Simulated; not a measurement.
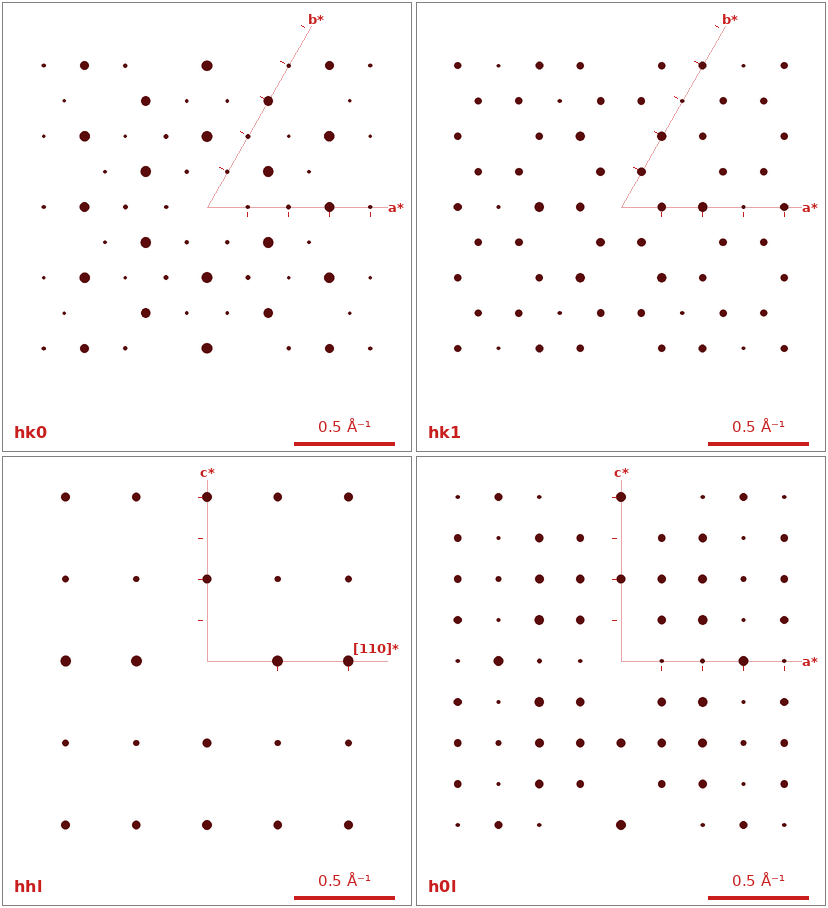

Four undistorted layers of reciprocal space, calculated for a single crystal (X-rays, kinematic |F|², B = 0.5 Å²). Tick marks count the reciprocal lattice steps of the conventional cell along each axis.

Question: Read the reciprocal cell and give the direct cell.

Answer: a* = 0.205, b* = 0.205, c* = 0.206 Å⁻¹, γ* = 60°; the cell is hexagonal with a = 5.64 Å, c = 4.87 Å (hexagonal axes).

Question: List the systematic absences.

Answer: Reflections are present only under these conditions. hkl: no condition; hk0: no condition; h0l: no condition; hhl: l = 2n; 00l: l = 2n. The lattice is primitive (P). A few very weak reflections are below the display threshold.

Question: Which space groups fit?

Answer: The intensities have Laue symmetry 6/mmm (the hk0 layer shows 6mm, hk1 shows 6mm). With these conditions the candidates are P6_3mc (No. 186), P-62c (No. 190), P6_3/mmc (No. 194). Diffraction geometry alone does not choose among them; the structure has P6_3/mmc. The compound is BaCoO3. Structure: the end point of a relaxation with the program, DFT, PAW plane waves, pbe.

Cost: the run behind this (10 atoms in its input) took 5.4 min on 2 threads of Arm Neoverse V2, with a peak memory of 0.77 GiB. Launch command: `dft run input.yaml --threads 2 --pin off --max-ram 4096MiB --backend cpu --events-out ev --progress --plain --runs-dir out`. The host was shared with other jobs. The program was a development build.
